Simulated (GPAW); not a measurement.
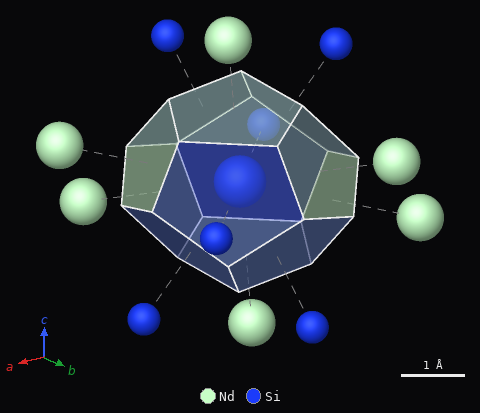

Voronoi–Dirichlet polyhedron, computed geometrically; every face belongs to one neighbour and no atomic radii are used. Central atom: Si (16c) in NdSi₂; faces take the colour of the neighbour behind them. Origin: a cell listed in the Materials Project, as set up for an electronic-structure calculation.

NdSi2, space group Fd-3m:1 (No. 227), a = 7.730 Å, b = 7.730 Å, c = 7.730 Å, α = 90.00°, β = 90.00°, γ = 90.00°

```json
{"site": "Nd", "Wyckoff": "8b", "x": "0.2500", "y": "0.7500", "z": "0.2500"}
{"site": "Si", "Wyckoff": "16c", "x": "0.8750", "y": "0.8750", "z": "0.1250"}
```

What is the volume of this Voronoi cell?

Answer. 17.9 Å³, against a mean of 19.2 Å³ per atom in this structure.

Give the Voronoi index ⟨n3,n4,n5,n6,…⟩ (numbers of faces with 3, 4, 5, 6 … edges).

Answer. 12 faces, index ⟨0,0,12,0⟩: a pentagonal dodecahedron: the site is icosahedrally coordinated (Frank–Kasper Z12).

Tabulate the neighbours by distance and solid angle.

Answer.
```json
{"neighbour": "Si", "faces": "6", "distance (Å)": "2.73", "solid angle (% of sphere)": "61.8"}
{"neighbour": "Nd", "faces": "6", "distance (Å)": "3.20", "solid angle (% of sphere)": "38.2"}
```

The PBE single point behind this (6 atoms in its input) took 6.9 min on one thread of Arm Neoverse V1. The host was shared with other jobs.
